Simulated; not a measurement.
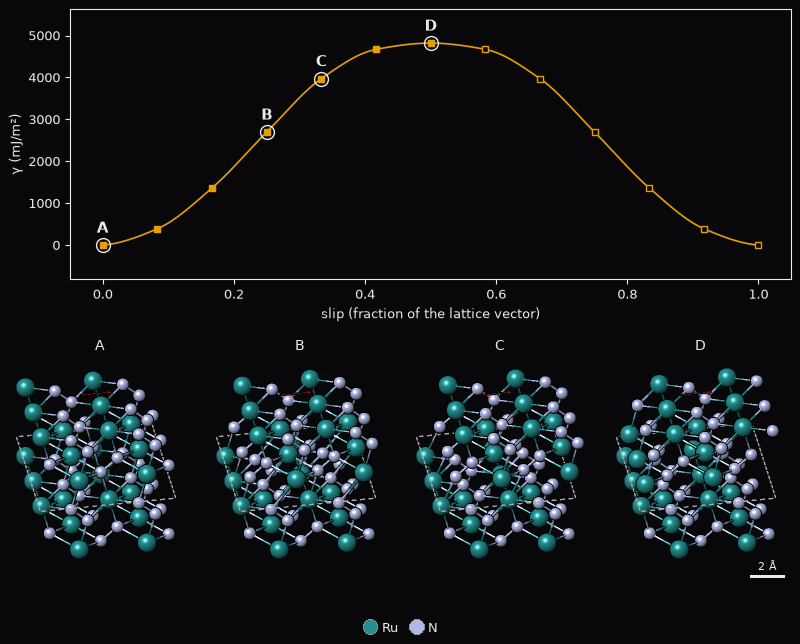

A scan of solid RuN2 (Pnnm): the crystal above a cut along the (0 1 0) plane of the conventional cell (between a plane of N below and one of N above, 1.56 Å apart) is slid rigidly by fractions of an in-plane lattice vector 4.09 Å long (a generalised stacking fault). One cut stands in each cell, which starts 9.8 Å high; nothing is relaxed, and the dashed outline marks the cut, the arrow on top the direction of slip. The lettered frames are marked on the plot. Hollow markers are points alike by symmetry, not computed again. The picture is a ball-and-stick view of the layers on both sides of the cut, seen obliquely from above.

All numbers below come from an electronic-structure code, DFT PBE, scalar-relativistic, plane waves, PAW. (plane-wave cutoff 420 eV; k-point mesh 17 × 11 × 5; occupations gaussian; smearing width 0.15 eV; no spin polarisation). Energies (free energies at the smearing named) are counted from the relaxed crystal.

> Describe the profile.

The curve starts and ends at zero, since a full lattice vector restores the crystal. Its highest computed point is 4819 mJ/m² at slip 0.50, which the unstable stacking-fault energy of this rigid path equals or slightly exceeds. No local minimum shows among the points, so there is no metastable fault on this line. The path is symmetric about half-way. Relaxation across the fault would lower the values.

Timing: 7 of the runs behind this (PBE single point; inputs of 12 atoms) needed 41 to 86 s of wall time each (median 80 s), on 2 threads of Arm Neoverse V1. Launch command: `dft run input.yaml --threads 2 --pin off --max-ram 5120MiB --backend cpu --events-out ev --progress --plain --runs-dir out`. The hosts were shared, and the program was a development build.
